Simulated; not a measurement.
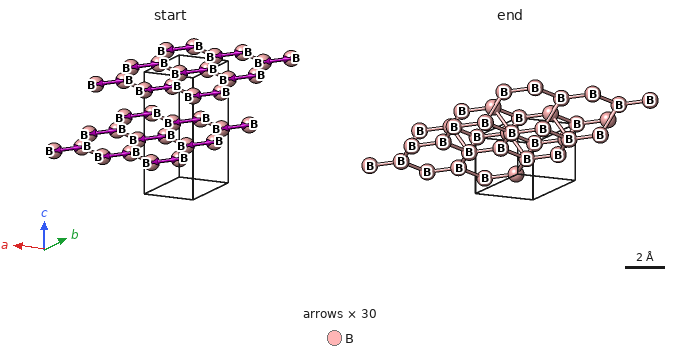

The structure of a crystal of B (a generated structure, set up in Fmmm) (coarse preliminary run) before (left) and after (right) a relaxation, at one scale. The purple arrows give the displacements (the part carried along by the change of the cell is left out), magnified 30 times.

A ball-and-stick model of the cell of the calculation, repeated 3 × 3 × 1 with one cell outlined, seen from a free direction.

Case: C → B on all its sites, cell and atoms relaxed.

Computed with an electronic-structure code, DFT LDA, scalar-relativistic, plane waves, PAW.

Input
```yaml
crystal:
  lattice:
    - [1.2996625387, -2.2498361641, 0.0]
    - [1.2996625387, 2.2498361641, 0.0]
    - [0.0, 0.0, 7.158836775]
  atoms:
    - { symbol: B, position: [0.0833017589, 0.9166982411, 0.7500092796] }
    - { symbol: B, position: [0.5833017589, 0.4166982411, 0.2499907204] }
    - { symbol: B, position: [0.9166982411, 0.0833017589, 0.2499907204] }
    - { symbol: B, position: [0.4166982411, 0.5833017589, 0.7500092796] }
basis:
  ecutwfc: 420
kpoints:
  mp_grid: { grid: [8, 8, 4] }
hamiltonian:
  xc: lda
scf:
  occupations: { method: gaussian, width: 0.1 }
output:
  forces: true
  stress: true
  eigenvalues: true
relax:
  adjacent_minimum: "off"
  f_tol: 0.05
  max_steps: 60
  cell: { stress_tol: 0.5 }
```

Run as
```bash
dft run input.yaml --threads 1 --pin off --max-ram 2560MiB --backend cpu --events-out ev --progress --plain --runs-dir out
```

Q: Summarise the run.

A: The energy falls by 1351 meV per atom in 17 accepted moves (19 points after the start). Largest force component: 0.013 eV/Å at the start, 0.00026 eV/Å at the end. The pressure goes from 48.99 to 0.04 GPa. At 2 points the geometry stayed and the basis and grid were re-selected for the new cell (energy shift of 13.4 meV per atom at most each time). The largest moves relative to the cell, 0.050 Å, are those of B1, B2, B3 and B4. B1 goes along [1 −1 0]. The volume changes by −37.9 %, with a = b 2.598 → 3.052 Å (+17.5 %), c 7.159 → 3.307 Å (−53.8 %), γ 120.0° → 122.5°. Among the contacts that change: B1–B3 3.657 → 1.928 Å, B1–B2 3.808 → 2.211 Å, B1–B4 1.500 → 1.772 Å, B1–B4 (another image) 1.500 → 1.684 Å. New near contacts form: B1–B3 (3.66 → 1.93 Å), B2–B4 (3.66 → 1.93 Å). Bond angles that change, for instance: B4–B1–B4 120.0° → 111.9°, B4–B1–B4 120.0° → 124.0°. The space group stays Fmmm (No. 69).

The LDA cell relaxation behind this (4 atoms in its input) needed 58 s on one thread of Intel Xeon at 2.5 GHz (Skylake/Cascade Lake), with a peak memory of 0.33 GiB. The host was shared, and the program was a development build.
